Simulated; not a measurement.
System: GdTiGe.

```
Gd Ti Ge
1.0
     4.12830    0.00000    0.00000
     0.00000    4.12830    0.00000
     0.00000    0.00000   15.86505
Gd Ti Ge
4 4 4
Direct
  0.00000 0.00000 0.32601
  0.50000 0.50000 0.82601
  0.50000 0.50000 0.17399
  0.00000 0.00000 0.67399
  0.00000 0.50000 0.00000
  0.50000 0.00000 0.50000
  0.50000 0.00000 0.00000
  0.00000 0.50000 0.50000
  0.00000 0.00000 0.11866
  0.50000 0.50000 0.61866
  0.50000 0.50000 0.38134
  0.00000 0.00000 0.88134
```

Space group I4/mmm; started from the GdTiGe prototype; changed on purpose from its base cell (volume × 1.040); computed pressure about −3 GPa in this cell; Hubbard U of 6 eV on Gd f only; spin-polarised.

These are results of DFT PBE+U, scalar-relativistic, plane waves, PAW, not measurements.

> What will maps of the valence pseudo-density, electron localisation function and spin density show?

Ti–Ge (2.79 Å): the density is about 0.25 e/Å³ at the midpoint; the ELF is about 0.45 at the midpoint.
Gd–Ge (3.29 Å): the density is about 0.15 e/Å³ at the midpoint; the ELF peaks at about 0.65 in the valence shell of Ge, 1.3 Å from its nucleus, and drops to about 0.10 between the two atoms.
The ELF has a maximum of about 0.75 in the space between the atoms, 2.1 Å from four Ti atoms, on no atom or two-centre bond.
The spin density sits on Gd: +7.3 μB (×4) in one cell of 12 atoms, with smaller moments on Ti (up to +0.81 μB) and Ge (up to −0.06 μB): parallel moments (a ferromagnetic arrangement) in this solution. The cell of the calculation (6 atoms) carries 17.7 μB of net spin moment.

> Does the calculation make it a metal, or give it a gap?

It has no gap at the Fermi level in this calculation.

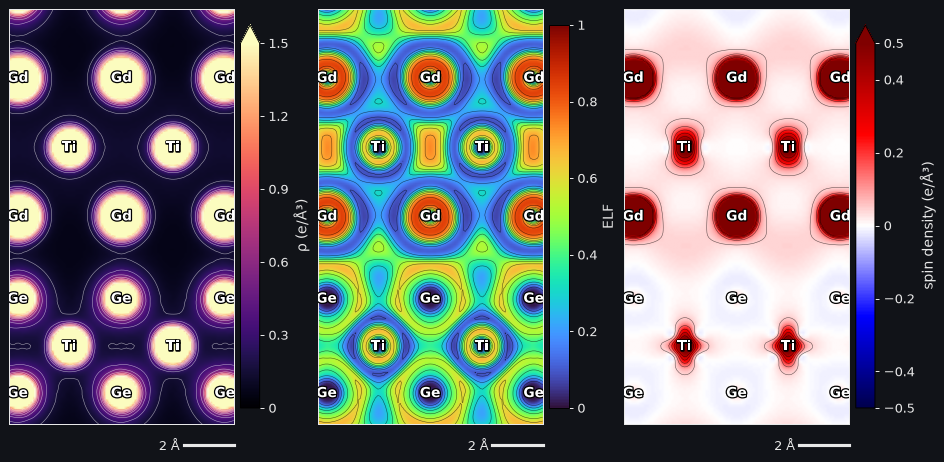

Computed valence pseudo-density, electron localisation function and spin density on the (100) plane of the conventional cell, in this order. 

Core electrons are frozen (PAW), and the valence fields are smoothed inside the atomic spheres.

Timing: a run of the PBE+U fixed-volume relaxation behind this (6 atoms in its input) took 2.5 min of wall time on 4 threads of Arm Neoverse V1, with a peak memory of 1.4 GiB. The command was `dft run input.yaml --threads 4 --pin off --max-ram 8192MiB --backend cpu --events-out ev --progress --plain --runs-dir out`. The host was shared, so the time is rough. The program was a development build.
